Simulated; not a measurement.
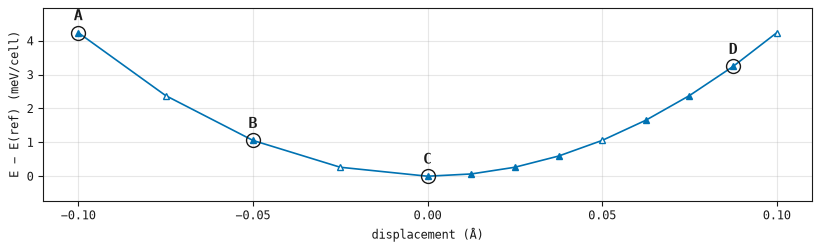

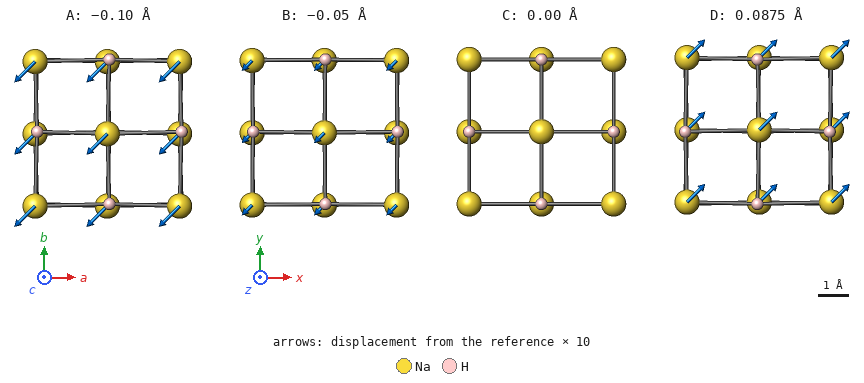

A scan of solid NaH (Fm-3m): the whole Na sublattice is shifted rigidly, along Cartesian [1 1 0], all else fixed. The lettered frames are marked on the plot. Hollow markers are points alike by symmetry, not computed again. The picture is a ball-and-stick view of the conventional cell (4 times the calculation's cell), seen along the c axis. Blue arrows: displacements from the reference. Lengths and directions refer to the drawn axes.

The calculation used an electronic-structure code, DFT r2SCAN, scalar-relativistic, plane waves, PAW. Settings: plane-wave cutoff 500 eV; k-point mesh 8 × 8 × 8; occupations gaussian; smearing width 0.05 eV; no spin polarisation. Energies (free energies at the smearing named) are counted from the cell as listed in its source, which wasn't relaxed.

Q: Read off the main features of the energy profile.

A: Of the computed points the lowest is at the displacement 0.00 Å, 0.00 meV/cell. The end points stand at 4.24 meV/cell (−0.10 Å) and 4.24 meV/cell (0.10 Å). A fit over the points gives a curvature at zero of about 0.85 eV/Å² per cell. The well is symmetric. At the highest point the shortest interatomic distance is 2.37 Å, against 2.44 Å in the reference. The distortion takes the space group from Fm-3m to Imm2.

Cost: 9 of the runs behind this (r2SCAN single point; inputs of 2 atoms) took 0.95 to 2.9 s of wall time each (median 2.7 s), on one thread (processor not recorded). The program was a development build.
